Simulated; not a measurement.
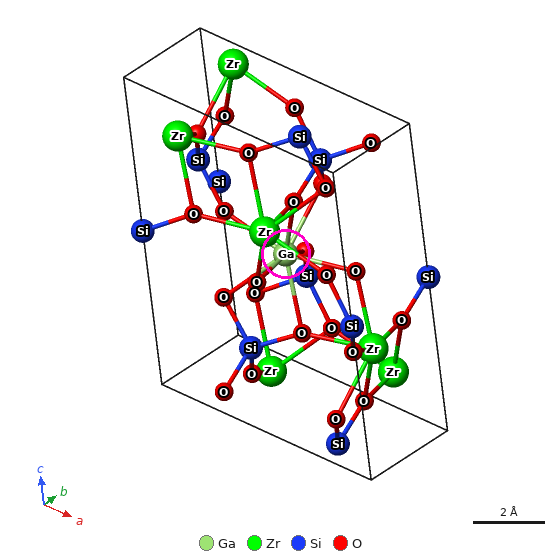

An orthographic ball-and-stick view of the structure, slightly off an axis. The supercell is outlined; an atom on or near a face, edge or corner is repeated at each equivalent position. The host is ZrSiO4, in a cell of 36 sites, and the cell carries a charge of -1. A ring marks the defect's site.

How does this supercell depart from the perfect host?

Answer. Gallium on a zirconium site (a substitutional impurity). It is bonded to eight O at about 2.1 to 2.3 Å. Not all metal-metal contacts are counted.

The atoms were relaxed in the host's cell with the program, DFT PBE, scalar-relativistic, plane waves, PAW.

Time and hardware: the PBE relaxation behind this (36 atoms in its input) took 11 s (wall time) on 8 threads of Arm Neoverse V2, with a peak memory of 1.5 GiB. The machine was shared, and the program was a development build.
